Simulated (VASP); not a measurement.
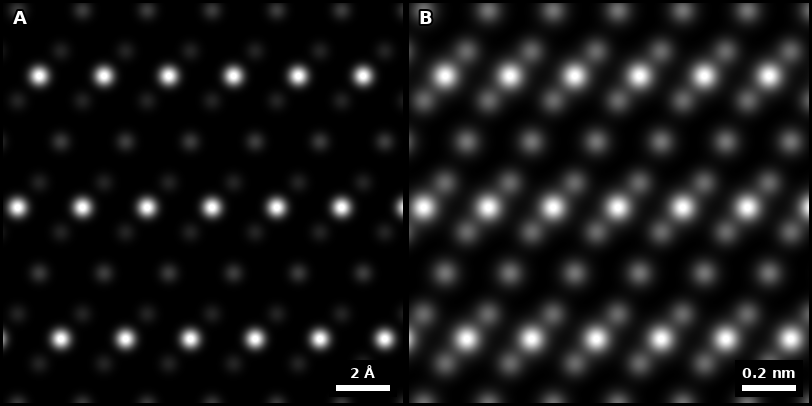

Two simulated images of the same area of NaCoO₂ (R-3m, No. 166) along [100], with a probe of 0.58 Å. One is incoherent Z contrast (Z^1.7 per atom), the other the projected potential of neutral atoms blurred by the probe (iDPC-like, thin sample). Brightness is counted from the darkest point of the image. Structure used: the end point of a relaxation with VASP, VASP Kohn-Sham DFT of a periodic cell, LDA, VASP PAW LDA potentials, recommended.

Question: Which panel is which, and how can one tell?

Answer: A is the Z-contrast image and B the potential image. The columns of 1 O per repeat reach about 13 % of the brightest peak (1 Co) in A but about 40 % in B, mainly since the potential grows much more slowly with atomic number.

Run time: the LDA cell relaxation behind this (4 atoms in its input) took 18 min on one MPI rank of Intel Xeon 6975P-C (Granite Rapids). Command: `mpirun -np 1 vasp_std > vasp.out`. The host was shared with other jobs.
